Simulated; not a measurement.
Given this structure:

```yaml
crystal:
  lattice:
    - [4.32600, 0.00000, 0.00000]
    - [0.00000, 4.32600, 0.00000]
    - [0.00000, 0.00000, 6.02880]
  atoms:
    - { symbol: Pb, position: [0.00000, 0.00000, 0.00000] }
    - { symbol: F, position: [0.00000, 0.50000, 0.25000] }
    - { symbol: F, position: [0.50000, 0.00000, 0.25000] }
    - { symbol: Pb, position: [0.50000, 0.50000, 0.50000] }
    - { symbol: F, position: [0.50000, 0.00000, 0.75000] }
    - { symbol: F, position: [0.00000, 0.50000, 0.75000] }
```

> Before looking at a picture, describe the arrangement of atoms.

Its composition is PbF2. The space group is I4/mmm (No. 139); the lattice is body-centred tetragonal. Counting shared atoms by their share gives 2 Pb, 4 F, or 6 atoms. Neighbours within bonding distance: Pb 8 and F 4.

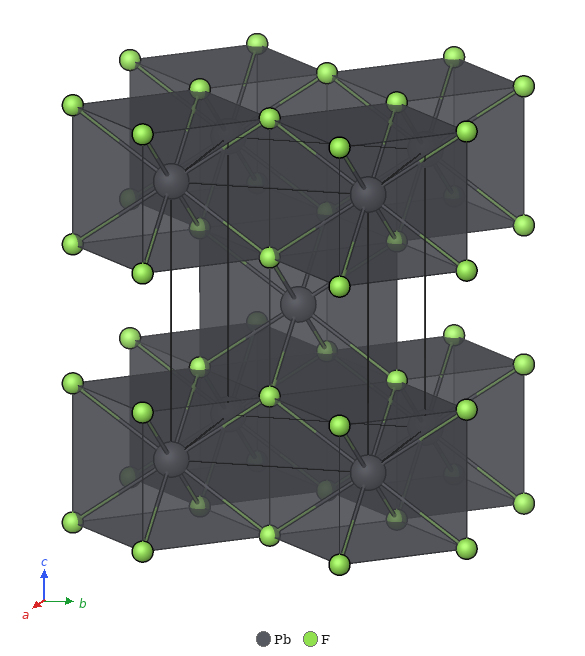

Crystal structure, polyhedral style, seen slightly off an axis. Thin lines show the conventional unit cell, with boundary atoms drawn in all their periodic places. Some neighbours outside the box are added. Colours: lead dark grey, fluorine green.

It goes back to a structure as deposited in the Crystallography Open Database. The cell was then strained or its atoms displaced on purpose. The program was used for an electronic-structure calculation on it.

The PBE single point behind this (3 atoms in its input) took 3.4 s of wall time on one thread of Arm Neoverse V2, with a peak memory of 0.34 GiB. Command: `dft run input.yaml --threads 1 --pin off --max-ram 2560MiB --backend cpu --events-out ev --progress --plain --runs-dir out`. The host was shared, and the program was a development build.
